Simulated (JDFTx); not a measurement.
SnO: wannier calculation

- system: SnO (4 atoms in the cell)
- method: Kohn-Sham DFT of a periodic cell, PBE, PseudoDojo-SR-PBE-0.5-standard, no spin polarisation (JDFTx 1.7.0 (patched build))

The structure derives from a Materials Project entry. The run did not end well.

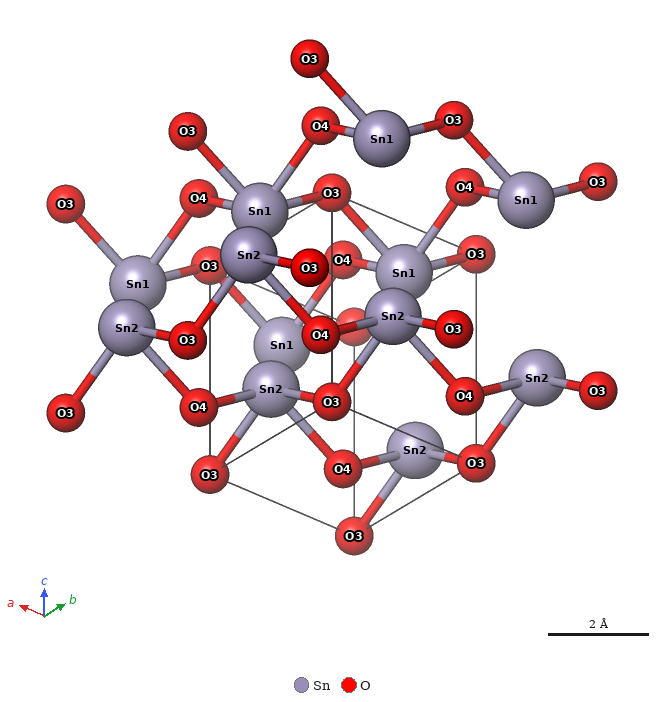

Figure 1. The input geometry (ball-and-stick view of the cell of the calculation, repeated 2 × 2 × 1, seen at an oblique angle; atoms are numbered from 1 in the order of the input). Near neighbours in the crystal (not all of them lie inside the picture): Sn has 4 O at 2.23 Å; O has 4 Sn at 2.23 Å.

**Outcome**

| quantity | value |
| --- | --- |
| outcome | not converged |
| space group (tolerance 0.01 Å) | P4/nmm (129) |
| hardware | 1 thread of Intel Xeon @ 2.50GHz (Skylake/Cascade Lake), 12 GiB of memory available, shared host |
| wall time | 8.9 s |
| peak memory | 0.12 GiB |

**What went wrong**

The run did not converge. Its last values are not results. Further notes kept with the run: WannierMinimize: none of the convergence criteria satisfied. Points of doubt noted for this run: coarse mesh; may be a local minimum.

**Input**
```
lattice \
    3.8136952200     0.0000000000     0.0000000000 \
    0.0000000000     3.8136952200     0.0000000000 \
    0.0000000000     0.0000000000     4.8869133000
latt-scale 1.889726124626 1.889726124626 1.889726124626
coords-type Lattice
ion Sn     0.5000000000     0.0000000000     0.7646261400 1
ion Sn     0.0000000000     0.5000000000     0.2353738600 1
ion O      0.0000000000     0.0000000000     0.0000000000 1
ion O      0.5000000000     0.5000000000     0.0000000000 1

ion-species pseudo/Sn.upf
ion-species pseudo/O.upf
elec-cutoff 42 336
elec-ex-corr gga-PBE
kpoint-folding 5 5 4
elec-smearing Fermi 0.0018374661
elec-n-bands 27
forces-output-coords Cartesian

wannier-initial-state run.$VAR
wannier-dump-name wannier.$VAR
wannier localizationMeasure FiniteDifference bStart 12 saveWfnsRealSpace no
wannier-minimize nIterations 1000 energyDiffThreshold 1e-6
wannier-center Gaussian 0.0286 0.1091 0.0675 1.2
wannier-center Gaussian 0.5339 0.5849 0.0676 1.2
wannier-center Gaussian 0.0446 -0.0679 -0.0537 1.2
wannier-center Gaussian 0.5659 0.4135 -0.0663 1.2
wannier-center Gaussian -0.0251 0.0790 -0.0456 1.2
wannier-center Gaussian 0.4271 0.5870 -0.0559 1.2
wannier-center Gaussian -0.0976 -0.0764 0.0551 1.2
wannier-center Gaussian 0.4172 0.3894 0.0410 1.2
```

Run as:
```bash
wannier -c 1 -i wannier.in -o wannier.out
```

**Log**
```
*************** JDFTx 1.7.0 (patched build) ***************

Input parsed successfully to the following command list (including defaults):
[... the input with its defaults ...]

---------- Setting up symmetries ----------

Found 16 point-group symmetries of the bravais lattice
Found 16 space-group symmetries with basis
Applied RMS atom displacement 0 bohrs to make symmetries exact.

---------- Initializing the Grid ----------
R =
[      7.20684            0            0  ]
[            0      7.20684            0  ]
[            0            0      9.23493  ]
unit cell volume = 479.649
G =
[   0.871836          0          0  ]
[          0   0.871836          0  ]
[          0          0   0.680372  ]
Minimum fftbox size, Smin = [  60  60  80  ]
Chosen fftbox size, S = [  60  60  80  ]

---------- Initializing tighter grid for wavefunction operations ----------
R =
[      7.20684            0            0  ]
[            0      7.20684            0  ]
[            0            0      9.23493  ]
unit cell volume = 479.649
G =
[   0.871836          0          0  ]
[          0   0.871836          0  ]
[          0          0   0.680372  ]
Minimum fftbox size, Smin = [  44  44  56  ]
Chosen fftbox size, S = [  48  48  56  ]

---------- Exchange Correlation functional ----------
Initalized PBE GGA exchange.
Initalized PBE GGA correlation.

---------- Setting up pseudopotentials ----------
Width of ionic core gaussian charges (only for fluid interactions / plotting) set to 0

Reading pseudopotential file 'pseudo/Sn.upf':
  'Sn' pseudopotential, 'PBE' functional
  Generated using ONCVPSP code by D. R. Hamann
  14 valence electrons, 3 orbitals, 6 projectors, 1001 radial grid points, with lMax = 2
    4D    l: 2   occupation: 10.0   eigenvalue: -0.949566
    5S    l: 0   occupation:  2.0   eigenvalue: -0.387678
    5P    l: 1   occupation:  2.0   eigenvalue: -0.135764
  Core radius for overlap checks: 2.33 bohrs.

Reading pseudopotential file 'pseudo/O.upf':
  'O' pseudopotential, 'PBE' functional
  Generated using ONCVPSP code by D. R. Hamann
  6 valence electrons, 2 orbitals, 5 projectors, 936 radial grid points, with lMax = 2
    2S    l: 0   occupation:  2.0   eigenvalue: -0.880572
    2P    l: 1   occupation:  4.0   eigenvalue: -0.331869
  Core radius for overlap checks: 1.39 bohrs.

Initialized 2 species with 4 total atoms.

Folded 1 k-points by 5x5x4 to 100 k-points.

---------- Setting up k-points, bands, fillings ----------
Reduced to 18 k-points under symmetry.
Computing the number of bands and number of electrons
Reading initial fillings from 'run.fillings'.
nElectrons:  40.000000   nBands: 27   nStates: 18

----- Setting up reduced wavefunction bases (one per k-point) -----
average nbasis = 6234.550 , ideal nbasis = 6235.785

---------- Setting up ewald sum ----------
Optimum gaussian width for ewald sums = 2.478608 bohr.
Real space sum over 1089 unit cells with max indices [  5  5  4  ]
Reciprocal space sum over 2535 terms with max indices [  6  6  7  ]

---------- Allocating electronic variables ----------
Reading eigenvalues from 'run.eigenvals'.
Initializing wave functions:  reading from 'run.wfns'

----- Initializing Supercell corresponding to k-point mesh -----
Lattice vector linear combinations in supercell:
[   5   0   0  ]
[   0   5   0  ]
[   0   0   4  ]
Supercell lattice vectors:
[  36.0342  0  0  ]
[  0  36.0342  0  ]
[  0  0  36.9397  ]

---------- Initializing Wannier Function solver ----------

---------- Initializing supercell grid for Wannier functions ----------
Setting up finite difference formula on k-mesh ... found a 6 neighbour formula.
nbasis = 7841 for k = [   0.000   0.000   0.000  ]

Computing initial overlaps ... done.
WannierMinimize: Iter:   0  Omega:  1.680741239838278e+02  |grad|_K:  7.900e+00
WannierMinimize: Iter:   1  Omega:  1.536566049164554e+02  |grad|_K:  7.415e+00  alpha:  4.470e-01  linmin: -5.607e-03
WannierMinimize: Iter:   2  Omega:  1.459236923593275e+02  |grad|_K:  5.959e+00  alpha:  1.000e+00  linmin: -1.852e-01
WannierMinimize: Iter:   3  Omega:  1.391459020189777e+02  |grad|_K:  5.386e+00  alpha:  1.000e+00  linmin: -2.287e-01
WannierMinimize: Iter:   4  Omega:  1.314767132482218e+02  |grad|_K:  6.496e+00  alpha:  1.000e+00  linmin: -9.982e-02
WannierMinimize: Iter:   5  Omega:  1.238504340046936e+02  |grad|_K:  8.004e+00  alpha:  1.000e+00  linmin:  1.306e-02
WannierMinimize: Iter:   6  Omega:  1.141958974837619e+02  |grad|_K:  9.277e+00  alpha:  1.000e+00  linmin: -4.868e-02
WannierMinimize: Iter:   7  Omega:  1.054035085804335e+02  |grad|_K:  8.331e+00  alpha:  1.000e+00  linmin: -1.323e-02
WannierMinimize: Iter:   8  Omega:  9.944948409476309e+01  |grad|_K:  7.499e+00  alpha:  1.000e+00  linmin: -8.687e-02
WannierMinimize: Iter:   9  Omega:  9.297228384060924e+01  |grad|_K:  5.512e+00  alpha:  1.000e+00  linmin: -4.189e-01
[... 75 further cycles ...]
WannierMinimize: Iter:  85  Omega:  6.358807414918581e+01  |grad|_K:  2.024e+01  alpha:  7.248e-03  linmin: -9.898e-03
WannierMinimize: Iter:  86  Omega:  6.358800452802808e+01  |grad|_K:  1.960e+01  alpha:  7.350e-03  linmin: -1.022e-02
WannierMinimize: Iter:  87  Omega:  6.358793167660443e+01  |grad|_K:  1.928e+01  alpha:  7.528e-03  linmin: -1.031e-02
WannierMinimize: Iter:  88  Omega:  6.358785343271241e+01  |grad|_K:  1.936e+01  alpha:  7.817e-03  linmin: -1.018e-02
WannierMinimize: Iter:  89  Omega:  6.358776606027762e+01  |grad|_K:  1.996e+01  alpha:  8.299e-03  linmin: -9.853e-03
WannierMinimize: Iter:  90  Omega:  6.358765905089540e+01  |grad|_K:  2.121e+01  alpha:  9.451e-03  linmin: -9.178e-03
WannierMinimize: Iter:  91  Omega:  6.358689660383297e+01  |grad|_K:  9.063e+02  alpha:  6.517e-02  linmin: -4.792e-05
WannierMinimize: Iter:  92  Omega:  6.358687764731569e+01  |grad|_K:  1.235e+03  alpha:  3.826e-03  linmin: -1.574e-04
WannierMinimize: Iter:  93  Omega:  6.358687764374575e+01  |grad|_K:  1.236e+03  alpha:  6.002e-08  linmin: -1.385e-04
WannierMinimize: Iter:  94  Omega:  6.358687764374575e+01  |grad|_K:  1.236e+03
WannierMinimize: Ended unconverged: the gradient foretells a decrease by 7.6e+05. (Stopping)

Optimum spread:
	Omega:  6.358687764388007e+01
	OmegaI: 4.303655390948540e+01

Centers in lattice coords:
	[ -0.0117812 0.0225378 0.00158875 ] spread: 4.82204 bohr^2
	[ 0.246188 0.480055 0.174428 ] spread: 13.8895 bohr^2
	[ -0.491921 0.0024998 -0.355012 ] spread: 9.28631 bohr^2
	[ 0.294538 0.493557 0.149371 ] spread: 11.1984 bohr^2
	[ -0.0149014 -0.0181349 0.0022979 ] spread: 4.69553 bohr^2
	[ 0.503688 0.511225 0.0168922 ] spread: 7.51776 bohr^2
	[ 0.019035 -0.00701019 -0.0125521 ] spread: 4.69399 bohr^2
	[ 0.472501 0.511882 0.014042 ] spread: 7.48335 bohr^2
Dumping 'wannier.mlwfH' ... done. Relative discarded imaginary part: 4.914090e-05
Done!
```
